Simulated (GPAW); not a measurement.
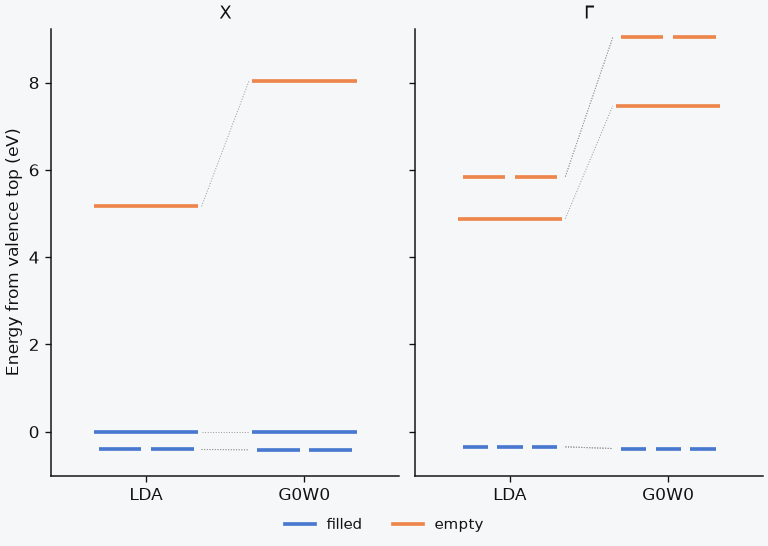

Levels at X and Γ in LDA and in G0W0, each set counted from its own valence top. Degenerate partners of corrected states are drawn at the same energy.

System: fluorite-type SrCl2, space group Fm-3m (No. 225), 3 atoms in the primitive cell; cubic a = 6.977 Å. Starting point: LDA, the program's PAW data sets (release 1.2.1) made for this functional, no spin polarisation, no spin-orbit coupling, 4×4×4 k mesh, 450 eV cutoff, Fermi-Dirac smearing of 0.001 eV (GPAW 26.7.0). Many-body step: G0W0 with response cutoff 100 eV, frequency model plasmon pole and response bands 192, extrapolated in the response cutoff.

> By how much does the gap open?

Over the k points that were corrected, the smallest gap goes from 4.88 eV in LDA (X to Γ) to 7.47 eV in G0W0 (X to Γ), a change of +2.59 eV (+53 %).

> What are the quasiparticle weights at the band edges?

The quasiparticle weight (renormalisation factor) lies between 0.80 and 0.86 for the top filled and first empty levels.

> Is the correction a rigid shift of the empty levels?

Counted from the valence top, the lowest empty level moves by +2.87 eV at X and +2.59 eV at Γ: a spread of 0.28 eV on a mean of 2.73 eV, so one scissor shift describes this level only roughly. Only two empty levels a point were corrected, so a higher one could drop under them.

| k point | LDA direct gap (eV) | G0W0 direct gap (eV) |
| --- | --- | --- |
| X | 5.17 | 8.04 |
| Γ | 5.23 | 7.85 |

The k mesh is coarse. The quasiparticle gap is taken among the few k points that were corrected. The long-wavelength limit can be off by a per cent or two. The mesh is finite, so these values aren't fully converged.

Cost: a run of the GPAW calculation behind this (3 atoms in its input) took 4.1 min of wall time on one thread of Intel Xeon 6975P-C (Granite Rapids). The host was shared with other jobs, which can slow a run.
